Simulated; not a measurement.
A series of calculations on Cu3N

Part 1: Relaxation

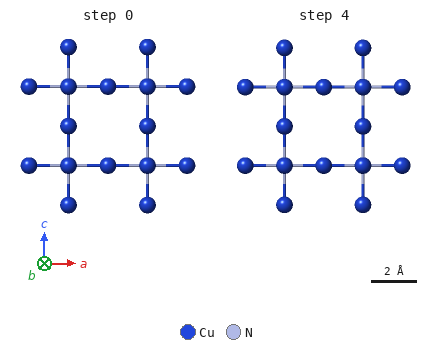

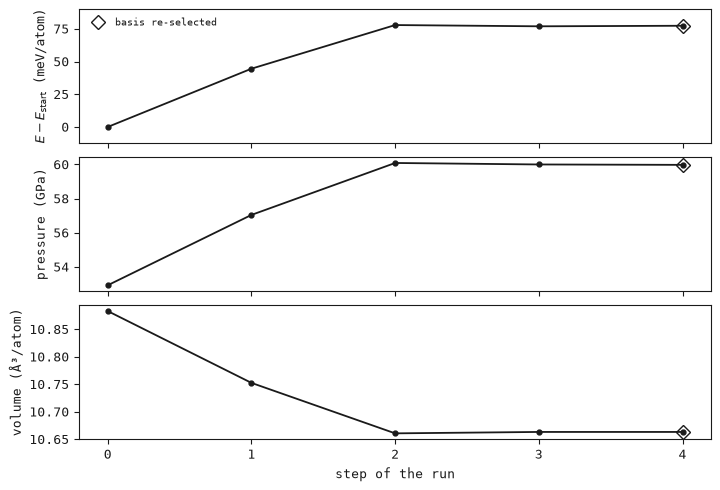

First and last geometry of a relaxation of crystalline Cu3N (set up in Pm-3m), with the history of the run. A ball-and-stick model of the cell of the calculation, seen along the b axis.

Case: relaxed at 60 GPa.

These are results of DFT PBE, scalar-relativistic, plane waves, PAW, not measurements. Set-up: plane-wave cutoff 420 eV; k-point mesh 12 × 12 × 12; occupations gaussian; smearing width 0.1 eV; target pressure 60 GPa; no spin polarisation; cell and atoms relaxed; force threshold 0.008 eV/Å; at most 50 steps.

### Did the run converge, and what did it change?

It converged. No atom moves by more than 0.005 Å relative to the cell. Cell: a = b = c 3.518 → 3.494 Å (−0.7 %). Volume −2.0 %. Among the contacts that change: Cu–Cu 2.487 → 2.471 Å, Cu–N 1.759 → 1.747 Å. The space group stays Pm-3m (No. 221). Over 3 accepted moves (4 points after the start) the energy rises by 77.3 meV per atom. With the target pressure of 60 GPa, the enthalpy E + pV changes by −5.0 meV per atom. All forces vanish by symmetry, so only the cell relaxes. The pressure goes from 52.92 to 59.98 GPa. The SCF was repeated once at an unchanged geometry on a basis and grid sized afresh for the cell, which shifted the energy by 0.4 meV per atom at most. The run took 31 s on 1 thread of Arm Neoverse V2 (shared host), peak memory 0.37 GiB.

Part 2: A change

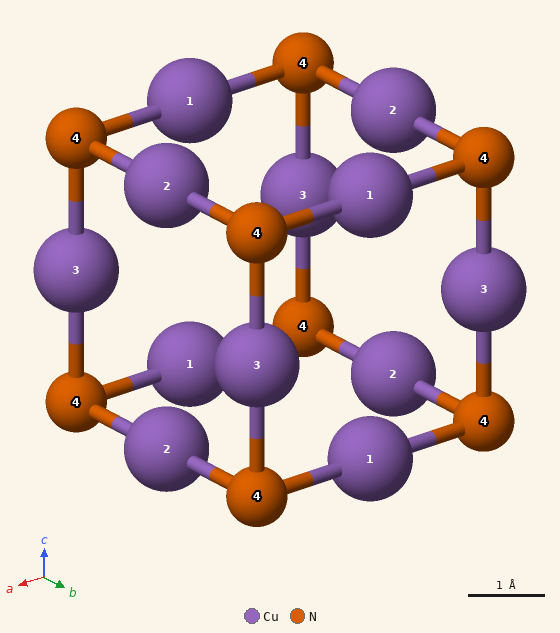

The starting point is solid Cu3N (set up in Pm-3m). Style: ball-and-stick. Shown: the cell of the calculation, from a free direction.

These are results of an electronic-structure code, DFT PBE, scalar-relativistic, plane waves, PAW, not measurements. (plane-wave cutoff 420 eV; occupations gaussian; no spin polarisation) The k-mesh is chosen for each cell (10×10×10, 12×12×12). Smearing widths differ between the runs.

Change: The crystal is put under a hydrostatic pressure of 15 GPa. Cell and atoms are relaxed at that pressure.

Input
```yaml
crystal:
  lattice:
    - [3.696228589, 0.0, 0.0]
    - [0.0, 3.696228589, 0.0]
    - [0.0, 0.0, 3.696228589]
  atoms:
    - { symbol: Cu, position: [0.5, 0.0, 0.0] }
    - { symbol: Cu, position: [0.0, 0.5, 0.0] }
    - { symbol: Cu, position: [0.0, 0.0, 0.5] }
    - { symbol: "N", position: [0.0, 0.0, 0.0] }
basis:
  ecutwfc: 420
kpoints:
  mp_grid: { grid: [12, 12, 12] }
hamiltonian:
  xc: pbe
scf:
  occupations: { method: gaussian, width: 0.1 }
output:
  forces: true
  stress: true
  eigenvalues: true
relax:
  adjacent_minimum: "off"
  f_tol: 0.008
  max_steps: 50
  cell: { stress_tol: 0.08, p_target: 15.0 }
```

Command:
```bash
dft run input.yaml --threads 1 --pin off --max-ram 2560MiB --backend cpu --events-out ev --progress --plain --runs-dir out
```

**What does the calculation give for the changed structure?**

Cell: a = b = c 3.827 → 3.699 Å (−3.3 %). Volume −9.7 %. The atoms keep their places relative to the cell (all moves are under 0.005 Å). Among the bonded contacts that change: Cu–N 1.914 → 1.850 Å. The space group stays Pm-3m (No. 221). Energy change: +57.9 meV per atom. (The two runs use different k-meshes.) Pressure: 0.0 GPa before, 15.0 GPa after.

The changed structure in the same view:

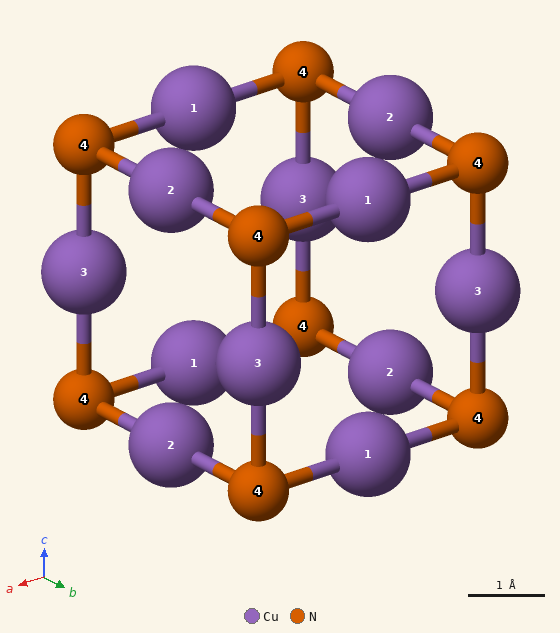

Part 3: Series

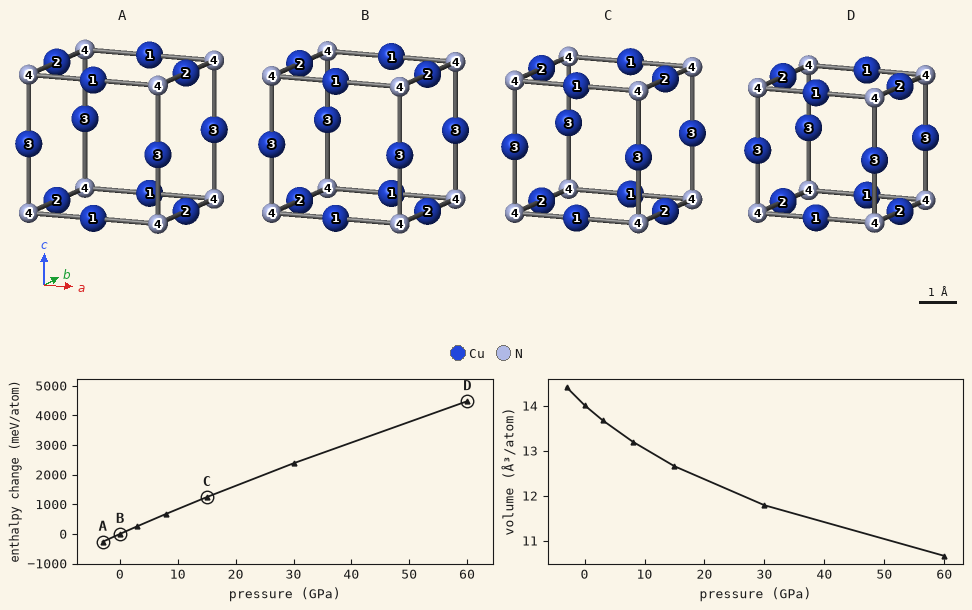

Members of a series of calculations on crystalline Cu₃N (set up in Pm-3m), marked on the first curve. The picture is a ball-and-stick view of the cell of the calculation, seen slightly off an axis.

Method: DFT PBE, scalar-relativistic, plane waves, PAW. Settings: plane-wave cutoff 420 eV; occupations gaussian; no spin polarisation. The k-mesh is chosen for each cell (10×10×10, 12×12×12). Smearing widths differ between the runs.

**How does the crystal respond to pressure?**

The structure is relaxed at several pressures. A (pressure −3.0 GPa): enthalpy change −266 meV/atom, volume 14.41 Å³ per atom. B (pressure 0.0 GPa): enthalpy change 0.0 meV/atom, volume 14.01 Å³ per atom. C (pressure 15.0 GPa): enthalpy change 1243 meV/atom, volume 12.66 Å³ per atom. D (pressure 60.0 GPa): enthalpy change 4478 meV/atom, volume 10.66 Å³ per atom. The rest compares A with D. The drawn cell changes as follows: a = b = c 3.863 → 3.494 Å (−9.6 %); the volume changes by −26.0 %. Near-neighbour distances before and after: Cu–N 1.932 → 1.747 Å.
